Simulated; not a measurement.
## Run report: Mo$_{8}$Te$_{16}$H (charge −1), geometry relaxation (part 1 of 3)

System: Mo$_{8}$Te$_{16}$H (defect cell, 25 atoms in the cell, total charge −1).
Method: DFT PBE, scalar-relativistic, plane waves, PAW, no spin polarisation.

The structure derives from a Materials Project entry. It belongs to a series of runs on one base structure; here: H interstitial, charge -1, atoms relaxed at the host's cell.

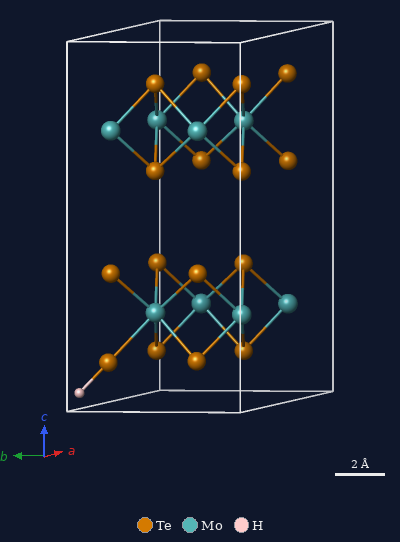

*The starting structure (ball-and-stick view of the cell of the calculation, seen at an oblique angle). An atom can appear more than once, as a periodic image.*

### Input
```yaml
crystal:
  lattice:
    - [3.5566633053, -6.16032155, 0.0]
    - [-7.1133266104, -1.0e-10, 0.0]
    - [0.0, 0.0, -15.3316102852]
  atoms:
    - { symbol: Te, position: [0.1651095559, 0.3335276826, 0.3650616693] }
    - { symbol: Te, position: [0.6637862464, 0.3359986013, 0.363988425] }
    - { symbol: Te, position: [0.1647250597, 0.835070936, 0.364027942] }
    - { symbol: Te, position: [0.6662440406, 0.8346820483, 0.3650563096] }
    - { symbol: Te, position: [0.3280937671, 0.1667763255, 0.8683988092] }
    - { symbol: Te, position: [0.8261927287, 0.1697618952, 0.8690507986] }
    - { symbol: Te, position: [0.3305957795, 0.6685161801, 0.8683961998] }
    - { symbol: Te, position: [0.8263294396, 0.6640488409, 0.8701361835] }
    - { symbol: Te, position: [0.3306542086, 0.168404066, 0.6323998302] }
    - { symbol: Te, position: [0.8309731569, 0.1681423465, 0.6323506625] }
    - { symbol: Te, position: [0.3306587174, 0.668454412, 0.6325414686] }
    - { symbol: Te, position: [0.8307107256, 0.6684641783, 0.6323997129] }
    - { symbol: Te, position: [0.1641229851, 0.3390930439, 0.1287442772] }
    - { symbol: Te, position: [0.6645047382, 0.3353199922, 0.1281393505] }
    - { symbol: Te, position: [0.1593514399, 0.8465617148, 0.123681722] }
    - { symbol: Te, position: [0.6623500031, 0.8373071705, 0.1273767012] }
    - { symbol: Mo, position: [0.1639355891, 0.3349338737, 0.7504927124] }
    - { symbol: Mo, position: [0.664345781, 0.3347716986, 0.750121595] }
    - { symbol: Mo, position: [0.1638932101, 0.835220897, 0.7504593627] }
    - { symbol: Mo, position: [0.6641812697, 0.8351812368, 0.7504943459] }
    - { symbol: Mo, position: [0.3292485492, 0.1674839659, 0.2454358731] }
    - { symbol: Mo, position: [0.8306051359, 0.1692218798, 0.2464907824] }
    - { symbol: Mo, position: [0.3325762873, 0.6671416852, 0.249184444] }
    - { symbol: Mo, position: [0.8323269499, 0.6705368232, 0.2454544] }
    - { symbol: H, position: [0.0480123614, -0.0462878423, 0.0474860476] }
  host:
    lattice:
      - [3.5566633052, 0.0, 0.0]
      - [-1.7783316526, 3.080160775, 0.0]
      - [0.0, 0.0, 15.3316102852]
    atoms:
      - { symbol: Te, position: [0.3333333333, 0.6666666667, 0.6320701688] }
      - { symbol: Te, position: [0.6666666667, 0.3333333333, 0.1320701688] }
      - { symbol: Te, position: [0.6666666667, 0.3333333333, 0.3679298312] }
      - { symbol: Te, position: [0.3333333333, 0.6666666667, 0.8679298312] }
      - { symbol: Mo, position: [0.3333333333, 0.6666666667, 0.25] }
      - { symbol: Mo, position: [0.6666666667, 0.3333333333, 0.75] }
total_charge: -1
basis:
  ecutwfc: 420
  xc_grid: 2
kpoints:
  mp_grid: { grid: [2, 2, 2], shift: [0.0, 0.0, 0.0] }
hamiltonian:
  xc: pbe
scf:
  occupations: { method: gaussian, width: 0.01 }
output:
  forces: true
  stress: false
  eigenvalues: true
  charged_corrections:
    defect_position: [0.0, 0.0, 0.0]
    epsilon: [[19.933, 0.0, 0.0], [0.0, 19.933, 0.0], [0.0, 0.0, 6.4737]]
  write_density: true
  write_potential: true
  elf: true
  volumetric_format: npy
relax:
  adjacent_minimum: "off"
  f_tol: 0.025
  max_steps: 45
```

Launched with:
```bash
dft run input.yaml --threads 4 --pin off --max-ram 10240MiB --backend cpu --events-out ev --progress --plain --runs-dir out
```

### Log
```
Engine: dft, x86_64-unknown-linux-gnu
Pseudopotentials: kind: paw
Pseudopotential: Te, paw, valence charge 16, recommended cutoff 420 eV (normal), Te.paw
Pseudopotential: Mo, paw, valence charge 14, recommended cutoff 420 eV (normal), Mo.paw
Pseudopotential: H, paw, valence charge 1, recommended cutoff 420 eV (normal), H.paw
Functional definition: PBE
  parameter kappa = 0.804
  parameter beta = 0.06672455060314922
  exchange = pbe_x(kappa = kappa, mu = beta*pi^2/3)
  correlation = pbe_c(beta = beta)
Crystal: 25 atoms, lattice volume = 671.837 Å³
Basis set: ecut = 420 eV, 13065 PW (Γ), exchange–correlation on 96×96×216 points (8 copies of the dense FFT grid, shifted against one another)
Bands: 222, of which v1, the nominal top of the filled ones, is band 185 counted from 1 (184 counted from 0)
Symmetry: 1 space group operations
Space group: P1 (ITA 1), of the structure as read, at distance tolerance 8.8e-5 Å
k-points: 8
Non-local potential: Te, projectors of the file, l = 0: 2, l = 1: 2, l = 2: 2, l = 3: 2
Non-local potential: Mo, projectors of the file, l = 0: 3, l = 1: 2, l = 2: 2, l = 3: 1
Non-local potential: H, projectors of the file, l = 0: 2, l = 1: 1
PAW form: soft (Blöchl's): semilocal exchange-correlation on the pseudo side does not see the compensation charge
PAW one-centre angular grid: Te, 590 points (default); XC on 64 Gauss nodes
PAW one-centre angular grid: Mo, 590 points (default); XC on 64 Gauss nodes
PAW one-centre angular grid: H, 110 points (default); XC on 64 Gauss nodes
Initial density: superposition of atomic densities (neutral atoms scaled as one to the charged cell's electrons: chi_scale 0, normalization atom), corrected by the library's trained network
Initial wavefunctions: pseudopotential atomic-orbital guess
Functional: x = pbe(κ = 0.804, μ = 0.2195149727645171), c = pbe(β = 0.06672455060314922)
SCF iter   1: F=—  HF=-151337.552375 eV  |F-HF|=—  |Δ(HF+E_count)|=         —  Δρ=1.13e-2  dr2=2.71e0  ethr=1.77e-3  ⟨swp⟩=6.4  Hψ=6576  notcnv=0  defer=7
preconditioner: auto → Resta (q_TF=auto, 2.470 Å⁻¹)  ε∞=7.0  [insulator: Δε(μ)=0.333 eV  Ē_g=7.094 eV  σ=0.010 eV  W_gap=1.00  n_scr=174 (ndim 8)  ℏωp=17.3 eV  f_vac=0.104  D(μ)=0.00/eV (n_scr^D=0)  ε∞_Penn≈7.0]
SCF iter   2: F=—  HF=-151337.319101 eV  |F-HF|=—  |Δ(HF+E_count)|=   2.33e-1  Δρ=1.04e-2  dr2=2.15e0  ethr=7.32e-4  ⟨swp⟩=2.1  Hψ=2147  notcnv=0  defer=237
preconditioner: auto → LDOS  [insulator: Δε(μ)=0.026 eV  Ē_g=7.036 eV  σ=0.010 eV  W_gap=0.53  n_scr=174 (ndim 8)  ℏωp=17.3 eV  f_vac=0.105  D(μ)=36.60/eV (n_scr^D=350)  ε∞_Penn≈7.1  β→1.0]
SCF iter   3: F=—  HF=-151337.182270 eV  |F-HF|=—  |Δ(HF+E_count)|=   1.37e-1  Δρ=3.46e-3  dr2=4.34e-1  ethr=5.80e-4  ⟨swp⟩=2.9  Hψ=2224  notcnv=0  defer=237
SCF iter   4: F=—  HF=-151337.160976 eV  |F-HF|=—  |Δ(HF+E_count)|=   2.13e-2  Δρ=2.14e-3  dr2=6.78e-2  ethr=1.17e-4  ⟨swp⟩=3.1  Hψ=2007  notcnv=0  defer=237
SCF iter   5: F=—  HF=-151337.156383 eV  |F-HF|=—  |Δ(HF+E_count)|=   4.59e-3  Δρ=1.23e-3  dr2=2.98e-2  ethr=1.83e-5  ⟨swp⟩=2.4  Hψ=2100  notcnv=0  defer=233
SCF iter   6: F=—  HF=-151337.155691 eV  |F-HF|=—  |Δ(HF+E_count)|=   6.92e-4  Δρ=3.64e-4  dr2=5.09e-3  ethr=8.04e-6  ⟨swp⟩=2.0  Hψ=1734  notcnv=0  defer=233
SCF iter   7: F=—  HF=-151337.156114 eV  |F-HF|=—  |Δ(HF+E_count)|=   4.23e-4  Δρ=2.41e-4  dr2=2.61e-3  ethr=1.37e-6  ⟨swp⟩=1.9  Hψ=1701  notcnv=0  defer=233
SCF iter   8: F=—  HF=-151337.155968 eV  |F-HF|=—  |Δ(HF+E_count)|=   1.46e-4  Δρ=1.30e-4  dr2=4.57e-4  ethr=7.05e-7  ⟨swp⟩=2.0  Hψ=1999  notcnv=0  defer=233
SCF iter   9: F=—  HF=-151337.155930 eV  |F-HF|=—  |Δ(HF+E_count)|=   3.82e-5  Δρ=6.68e-5  dr2=1.69e-4  ethr=1.24e-7  ⟨swp⟩=2.0  Hψ=2714  notcnv=0  defer=233
SCF iter  10: F=—  HF=-151337.155923 eV  |F-HF|=—  |Δ(HF+E_count)|=   6.57e-6  Δρ=3.24e-5  dr2=3.05e-5  ethr=4.56e-8  ⟨swp⟩=2.0  Hψ=2023  notcnv=0  defer=233
SCF iter  11: F=-151337.155921 eV  HF=-151337.155923 eV  |F-HF|=1.49e-6  |Δ(HF+E_count)|=   8.03e-7  Δρ=1.24e-5  dr2=2.12e-6  ethr=4.22e-9  ⟨swp⟩=17.8  Hψ=15214  notcnv=0
SCF 1 converged in 11 iterations: F = -151337.155921 eV  dr2 = 2.12e-6
  greatest PAW one-centre occupation: 0.998 electrons in one spin orbital (limit 2), on the Mo atom at site 22 (counted from 0), in its partial waves of l = 0
relax step   1: F+E_penalty+E_count = -151337.15592119 eV  Δ(F+E_penalty+E_count) = +0.000e0 eV  max|allowed force component| = 6.457e-1 eV/Å  Δτ_max = 0.0000 Å  (11 SCF iters, dr2 threshold 1.56e-5 eV, accepted)
Initial density: handed on by an earlier stage of this run
Initial wavefunctions: those handed on with the density
iter 1 solved again at ethr=1.99e-4 eV; its pass at ethr=3.10e-3 eV (dr2=7.37e-1 eV) is discarded
SCF iter   1: F=—  HF=-151337.128923 eV  |F-HF|=—  |Δ(HF+E_count)|=         —  Δρ=9.04e-3  dr2=7.41e-1  ethr=1.99e-4  ⟨swp⟩=2.0  Hψ=5941  notcnv=0  defer=233
preconditioner: auto → Resta (q_TF=auto, 2.470 Å⁻¹)  ε∞=7.0  [insulator: Δε(μ)=0.262 eV  Ē_g=7.060 eV  σ=0.010 eV  W_gap=1.00  n_scr=174 (ndim 8)  ℏωp=17.3 eV  f_vac=0.101  D(μ)=0.00/eV (n_scr^D=0)  ε∞_Penn≈7.0]
SCF iter   2: F=—  HF=-151337.053611 eV  |F-HF|=—  |Δ(HF+E_count)|=   7.53e-2  Δρ=6.64e-3  dr2=5.40e-1  ethr=1.99e-4  ⟨swp⟩=3.0  Hψ=2185  notcnv=0  defer=233
SCF iter   3: F=—  HF=-151337.042852 eV  |F-HF|=—  |Δ(HF+E_count)|=   1.08e-2  Δρ=6.00e-3  dr2=6.25e-1  ethr=1.46e-4  ⟨swp⟩=3.1  Hψ=2209  notcnv=0  defer=239
SCF iter   4: F=—  HF=-151336.992462 eV  |F-HF|=—  |Δ(HF+E_count)|=   5.04e-2  Δρ=1.29e-3  dr2=2.40e-2  ethr=1.46e-4  ⟨swp⟩=2.4  Hψ=2080  notcnv=0  defer=239
SCF iter   5: F=—  HF=-151336.991955 eV  |F-HF|=—  |Δ(HF+E_count)|=   5.07e-4  Δρ=8.10e-4  dr2=8.15e-3  ethr=6.48e-6  ⟨swp⟩=2.2  Hψ=1962  notcnv=0  defer=239
SCF iter   6: F=—  HF=-151336.991597 eV  |F-HF|=—  |Δ(HF+E_count)|=   3.58e-4  Δρ=4.68e-4  dr2=3.24e-3  ethr=2.20e-6  ⟨swp⟩=2.0  Hψ=1913  notcnv=0  defer=239
SCF iter   7: F=—  HF=-151336.991424 eV  |F-HF|=—  |Δ(HF+E_count)|=   1.73e-4  Δρ=1.67e-4  dr2=3.84e-4  ethr=8.76e-7  ⟨swp⟩=1.8  Hψ=1906  notcnv=0  defer=239
SCF iter   8: F=—  HF=-151336.991478 eV  |F-HF|=—  |Δ(HF+E_count)|=   5.42e-5  Δρ=1.21e-4  dr2=2.56e-4  ethr=1.04e-7  ⟨swp⟩=2.0  Hψ=1987  notcnv=0  defer=239
SCF iter   9: F=—  HF=-151336.991492 eV  |F-HF|=—  |Δ(HF+E_count)|=   1.31e-5  Δρ=8.61e-5  dr2=1.33e-4  ethr=6.91e-8  ⟨swp⟩=2.0  Hψ=1950  notcnv=0  defer=239
SCF iter  10: F=-151336.991483 eV  HF=-151336.991491 eV  |F-HF|=7.52e-6  |Δ(HF+E_count)|=   9.37e-7  Δρ=3.51e-5  dr2=1.84e-5  ethr=7.04e-9  ⟨swp⟩=15.8  Hψ=15178  notcnv=0
SCF 2 converged in 10 iterations: F = -151336.991483 eV  dr2 = 1.84e-5
relax step   2: F+E_penalty+E_count = -151336.99148308 eV  Δ(F+E_penalty+E_count) = +1.644e-1 eV  max|allowed force component| = 7.455e-1 eV/Å  Δτ_max = 0.1941 Å  (10 SCF iters, dr2 threshold 2.61e-5 eV, rejected (line search))
[... from here on the SCF iterations and repeated set-up lines of each step are left out, up to the last step ...]
SCF 3 converged in 16 iterations: F = -151337.255513 eV  dr2 = 4.02e-8
relax step   3: F+E_penalty+E_count = -151337.25551282 eV  Δ(F+E_penalty+E_count) = -9.959e-2 eV  max|allowed force component| = 2.770e-1 eV/Å  Δτ_max = 0.0945 Å  (16 SCF iters, accepted)
SCF 4 converged in 10 iterations: F = -151337.274258 eV  dr2 = 3.19e-6
relax step   4: F+E_penalty+E_count = -151337.27425769 eV  Δ(F+E_penalty+E_count) = -1.874e-2 eV  max|allowed force component| = 9.252e-2 eV/Å  Δτ_max = 0.0859 Å  (10 SCF iters, dr2 threshold 4.79e-6 eV, accepted)
SCF 5 converged in 12 iterations: F = -151337.287669 eV  dr2 = 3.59e-7
relax step   5: F+E_penalty+E_count = -151337.28766915 eV  Δ(F+E_penalty+E_count) = -1.341e-2 eV  max|allowed force component| = 6.112e-2 eV/Å  Δτ_max = 0.0968 Å  (12 SCF iters, dr2 threshold 9.55e-7 eV, accepted)
SCF 6 converged in 15 iterations: F = -151337.295838 eV  dr2 = 2.51e-8
relax step   6: F+E_penalty+E_count = -151337.29583830 eV  Δ(F+E_penalty+E_count) = -8.169e-3 eV  max|allowed force component| = 8.705e-2 eV/Å  Δτ_max = 0.1824 Å  (15 SCF iters, accepted)
SCF 7 converged in 9 iterations: F = -151337.301794 eV  dr2 = 2.37e-6
relax step   7: F+E_penalty+E_count = -151337.30179374 eV  Δ(F+E_penalty+E_count) = -5.955e-3 eV  max|allowed force component| = 8.663e-2 eV/Å  Δτ_max = 0.0453 Å  (9 SCF iters, dr2 threshold 3.31e-6 eV, accepted)
SCF 8 converged in 6 iterations: F = -151337.303042 eV  dr2 = 3.44e-6
relax step   8: F+E_penalty+E_count = -151337.30304164 eV  Δ(F+E_penalty+E_count) = -1.248e-3 eV  max|allowed force component| = 1.684e-2 eV/Å  Δτ_max = 0.0145 Å  (6 SCF iters, dr2 threshold 7.43e-6 eV, accepted)
SCF 9 converged in 5 iterations: F = -151337.303044 eV  dr2 = 3.09e-8
relax step   9: F+E_penalty+E_count = -151337.30304395 eV  Δ(F+E_penalty+E_count) = -2.312e-6 eV  max|allowed force component| = 1.678e-2 eV/Å  Δτ_max = 0.0000 Å  (5 SCF iters, accepted)
SCF 10 converged in 11 iterations: F = -151337.303709 eV  dr2 = 2.30e-8
relax step  10: F+E_penalty+E_count = -151337.30370867 eV  Δ(F+E_penalty+E_count) = -6.647e-4 eV  max|allowed force component| = 1.803e-2 eV/Å  Δτ_max = 0.0303 Å  (11 SCF iters, accepted)
SCF 11 converged in 10 iterations: F = -151337.304882 eV  dr2 = 8.79e-8
relax step  11: F+E_penalty+E_count = -151337.30488171 eV  Δ(F+E_penalty+E_count) = -1.173e-3 eV  max|allowed force component| = 2.270e-2 eV/Å  Δτ_max = 0.0648 Å  (10 SCF iters, accepted)
SCF 12 converged in 13 iterations: F = -151337.307945 eV  dr2 = 1.86e-8
relax step  12: F+E_penalty+E_count = -151337.30794477 eV  Δ(F+E_penalty+E_count) = -3.063e-3 eV  max|allowed force component| = 3.185e-2 eV/Å  Δτ_max = 0.1416 Å  (13 SCF iters, accepted)
SCF 13 converged in 10 iterations: F = -151337.311165 eV  dr2 = 4.04e-7
relax step  13: F+E_penalty+E_count = -151337.31116474 eV  Δ(F+E_penalty+E_count) = -3.220e-3 eV  max|allowed force component| = 7.171e-2 eV/Å  Δτ_max = 0.1948 Å  (10 SCF iters, dr2 threshold 1.01e-6 eV, accepted)
SCF 14 converged in 9 iterations: F = -151337.280415 eV  dr2 = 2.95e-6
relax step  14: F+E_penalty+E_count = -151337.28041455 eV  Δ(F+E_penalty+E_count) = +3.075e-2 eV  max|allowed force component| = 7.370e-1 eV/Å  Δτ_max = 0.0847 Å  (9 SCF iters, dr2 threshold 5.14e-6 eV, rejected (line search))
SCF iter   1: F=—  HF=-151337.320559 eV  |F-HF|=—  |Δ(HF+E_count)|=         —  Δρ=2.44e-3  dr2=3.38e-2  ethr=9.68e-5  ⟨swp⟩=4.9  Hψ=3226  notcnv=0  defer=225
preconditioner: auto → Resta (q_TF=auto, 2.470 Å⁻¹)  ε∞=7.0  [insulator: Δε(μ)=0.353 eV  Ē_g=7.047 eV  σ=0.010 eV  W_gap=1.00  n_scr=174 (ndim 8)  ℏωp=17.3 eV  f_vac=0.100  D(μ)=0.00/eV (n_scr^D=0)  ε∞_Penn≈7.0]
SCF iter   2: F=—  HF=-151337.314364 eV  |F-HF|=—  |Δ(HF+E_count)|=   6.19e-3  Δρ=1.45e-3  dr2=1.23e-2  ethr=9.13e-6  ⟨swp⟩=2.2  Hψ=2720  notcnv=0  defer=225
SCF iter   3: F=—  HF=-151337.314655 eV  |F-HF|=—  |Δ(HF+E_count)|=   2.91e-4  Δρ=1.34e-3  dr2=3.29e-2  ethr=3.32e-6  ⟨swp⟩=3.9  Hψ=2441  notcnv=0  defer=225  recentre
SCF iter   4: F=—  HF=-151337.312182 eV  |F-HF|=—  |Δ(HF+E_count)|=   2.47e-3  Δρ=2.33e-4  dr2=8.02e-4  ethr=3.32e-6  ⟨swp⟩=3.9  Hψ=2096  notcnv=0  defer=225
SCF iter   5: F=—  HF=-151337.312151 eV  |F-HF|=—  |Δ(HF+E_count)|=   3.10e-5  Δρ=1.16e-4  dr2=1.85e-4  ethr=2.17e-7  ⟨swp⟩=2.0  Hψ=1952  notcnv=0  defer=225
SCF iter   6: F=—  HF=-151337.312142 eV  |F-HF|=—  |Δ(HF+E_count)|=   8.88e-6  Δρ=9.32e-5  dr2=1.64e-4  ethr=5.01e-8  ⟨swp⟩=2.0  Hψ=1998  notcnv=0  defer=225
SCF iter   7: F=—  HF=-151337.312128 eV  |F-HF|=—  |Δ(HF+E_count)|=   1.43e-5  Δρ=2.96e-5  dr2=1.28e-5  ethr=4.42e-8  ⟨swp⟩=2.0  Hψ=1894  notcnv=0  defer=225
SCF iter   8: F=—  HF=-151337.312785 eV  |F-HF|=—  |Δ(HF+E_count)|=   6.57e-4  Δρ=1.54e-5  dr2=3.71e-6  ethr=3.47e-9  ⟨swp⟩=2.0  Hψ=1922  notcnv=0  defer=225
SCF iter   9: F=—  HF=-151337.312786 eV  |F-HF|=—  |Δ(HF+E_count)|=   8.59e-7  Δρ=6.74e-6  dr2=7.56e-7  ethr=1.00e-9  ⟨swp⟩=2.0  Hψ=2004  notcnv=0  defer=225
SCF iter  10: F=—  HF=-151337.312786 eV  |F-HF|=—  |Δ(HF+E_count)|=   5.25e-7  Δρ=1.05e-5  dr2=2.19e-6  ethr=2.04e-10  ⟨swp⟩=2.0  Hψ=2081  notcnv=0  defer=225  recentre
SCF iter  11: F=—  HF=-151337.312786 eV  |F-HF|=—  |Δ(HF+E_count)|=   1.12e-7  Δρ=3.07e-6  dr2=1.56e-7  ethr=2.04e-10  ⟨swp⟩=2.0  Hψ=1999  notcnv=0  defer=225
SCF iter  12: F=-151337.312786 eV  HF=-151337.312786 eV  |F-HF|=1.73e-8  |Δ(HF+E_count)|=   7.68e-8  Δρ=2.05e-6  dr2=6.89e-8  ethr=2.70e-11  ⟨swp⟩=15.0  Hψ=11440  notcnv=0
SCF 15 converged in 12 iterations: F = -151337.312786 eV  dr2 = 6.89e-8
relax step  15: F+E_penalty+E_count = -151337.31278623 eV  Δ(F+E_penalty+E_count) = -1.621e-3 eV  max|allowed force component| = 8.374e-3 eV/Å  Δτ_max = 0.0218 Å  (12 SCF iters, accepted)
```

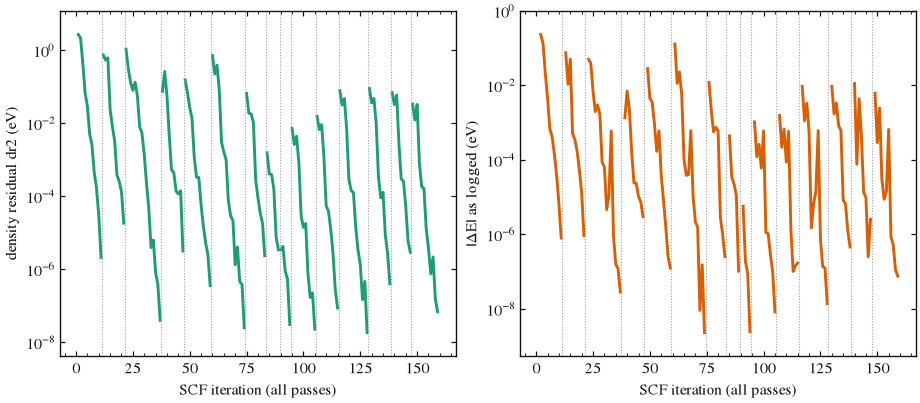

*Convergence of the self-consistent field: density residual dr2 and size of the energy change against the SCF iteration. The dotted lines part the SCF passes of the relaxation: geometry steps, rejected trials and re-solves on a re-selected basis.*

The 15 passes take 5 to 16 iterations each, 159 in all.

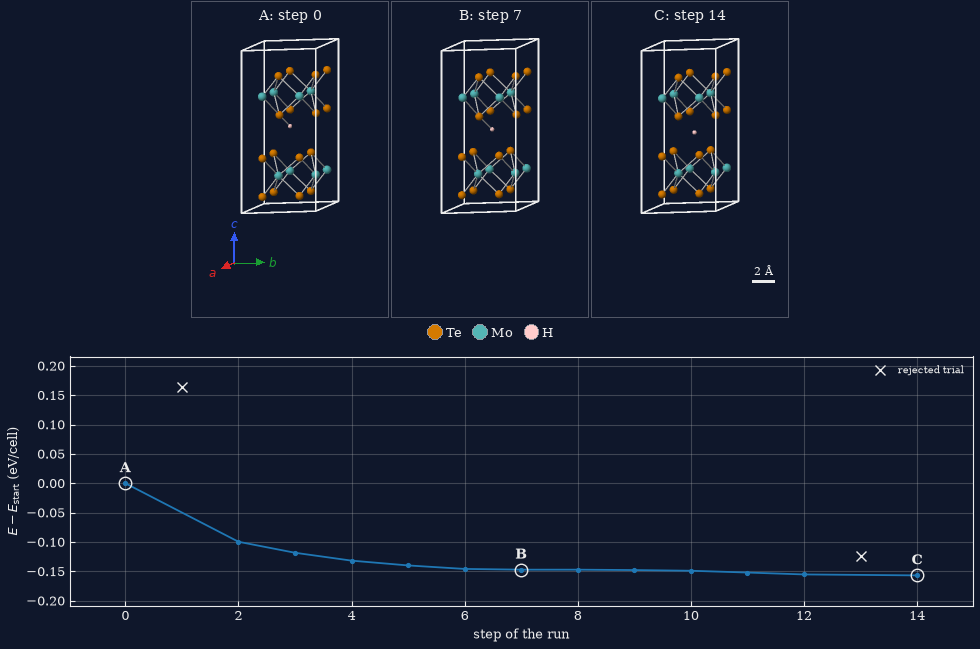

*Frames of the relaxation (ball-and-stick view of the cell of the calculation (origin shifted), seen slightly off an axis) above the curves, on which the letters mark them (the first geometry is step 0 here and step 1 in the log).*

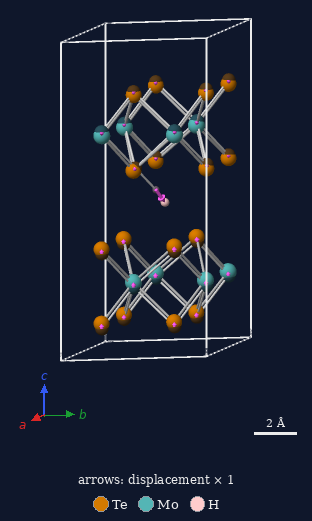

*Start (faint) and end (solid) with the displacements as pink arrows, at true length (ball-and-stick view of the cell of the calculation (origin shifted), seen slightly off an axis).*

Over 14 geometry steps the energy falls by 0.157 eV per cell of the calculation. The largest force component goes from 0.65 to 0.0084 eV/Å. The line search rejected the trial steps at points 1, 13 (counted from 0) and went back. H25 moves most: 0.88 Å. By element the largest moves are H 0.88 Å, Te 0.25 Å, Mo 0.24 Å. The lattice vectors keep their values. Among the contacts that change: Te15–H25 1.782 → 2.670 Å, Te15–Mo23 2.902 → 2.777 Å, Te6–Mo18 2.716 → 2.772 Å, Te13–Mo23 2.738 → 2.776 Å. Near contacts open: Te15–H25 (1.78 → 2.67 Å). Among the angles that change: Te2–Mo21–Te15 138.1° → 135.3°, Mo23–Te15–Mo24 78.3° → 80.4°, Te13–Mo21–Te15 79.4° → 81.4°. (Atoms are counted from 1 in the order of the input.)

```
SCF converged after 12 iterations
Free energy (F): -151337.312786 eV
Harris-Foulkes:  -151337.312786 eV  (|F-HF|=1.73e-8)
Internal energy: -151337.312786 eV  (E = F + TS)
E sigma→0 (E₀):  -151337.312786 eV
Fermi energy:    11.473009 eV
--- Per-component energies (eV) ---
  E_band       = -5213.409001
  E_kinetic    = 6448.213278
  E_local      = -38744.614713  (includes V_loc(G=0)·N_el)
  E_nonlocal   = -3807.870499
  E_hartree    = 20827.272028
  E_xc         = -3474.503120
  E_vxc        = -3522.069049  (∫ρ·V_xc dr)
  E_paw        = -100216.167246  (= ΣΔE_a)
  E_vpaw       = -7241.628107  (= ΣTr[D̂ρ^β])
  E_aug_tail   = -0.003648  (compensation charges beyond the density's cutoff)
  E_ewald      = -32369.638865
  E_smearing   = -0.000000  (= −TS)
  E_closure    = 0.000000  (closes the sum)
  E_deformation_potential = -16.298272  (in the stress; not in F)
  Σ components = -151337.312786   (vs F -151337.312786, Δ=0.00e0)
```

Run time: the PBE relaxation behind this (25 atoms in its input) took 5.6 min on 4 threads of Intel Xeon Platinum 8375C (Ice Lake), with a peak memory of 3.3 GiB. The machine was shared, so the time is rough. The program was a development build.
